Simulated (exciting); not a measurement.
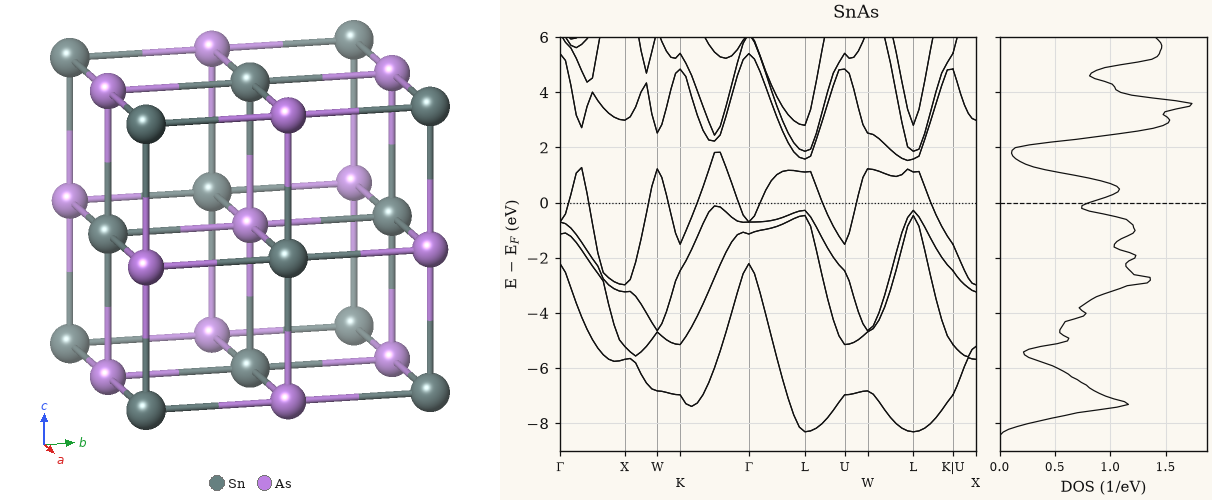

Band structure and density of states, beside the structure. Energies are counted from the Fermi level.

System: rocksalt SnAs, space group Fm-3m, 2 atoms in the primitive cell.

```cif
data_structure
_symmetry_space_group_name_H-M 'Fm-3m'
_symmetry_Int_Tables_number 225
_cell_length_a 5.6810
_cell_length_b 5.6810
_cell_length_c 5.6810
_cell_angle_alpha 90.000
_cell_angle_beta 90.000
_cell_angle_gamma 90.000
_cell_volume 183.35
loop_
_atom_site_label
_atom_site_type_symbol
_atom_site_symmetry_multiplicity
_atom_site_Wyckoff_symbol
_atom_site_fract_x
_atom_site_fract_y
_atom_site_fract_z
_atom_site_occupancy
Sn1 Sn 4 a 0.00000 0.00000 0.00000 1
As1 As 4 b 0.50000 0.00000 0.00000 1
```

Computed with exciting: PBE, all-electron LAPW+lo, shipped species files, valence relativity iora*, spin-orbit coupling, no magnetisation, 6×6×6 k mesh, Fermi-Dirac smearing of 0.05 eV.

> Does this material conduct, going by its bands?

A metal: bands cross the Fermi level along this path.

> Which levels at U lie nearest to the Fermi level?

At U the nearest levels lie 1.51 eV below and 4.84 eV above the Fermi level.

The k mesh is thin for a metal, so its Fermi level is uncertain by some hundredths of an eV. The k mesh is thin for a density of states, so fine features aren't converged. Bands are joined in order of energy, so crossings between the computed points show as kinks or gaps.

The PBE band structure with spin-orbit coupling behind this (2 atoms in its input) took 4.6 min (wall time) on one thread of Arm Neoverse V2. The command was `OMP_NUM_THREADS=1 exciting_smp`. The host was shared with other jobs.
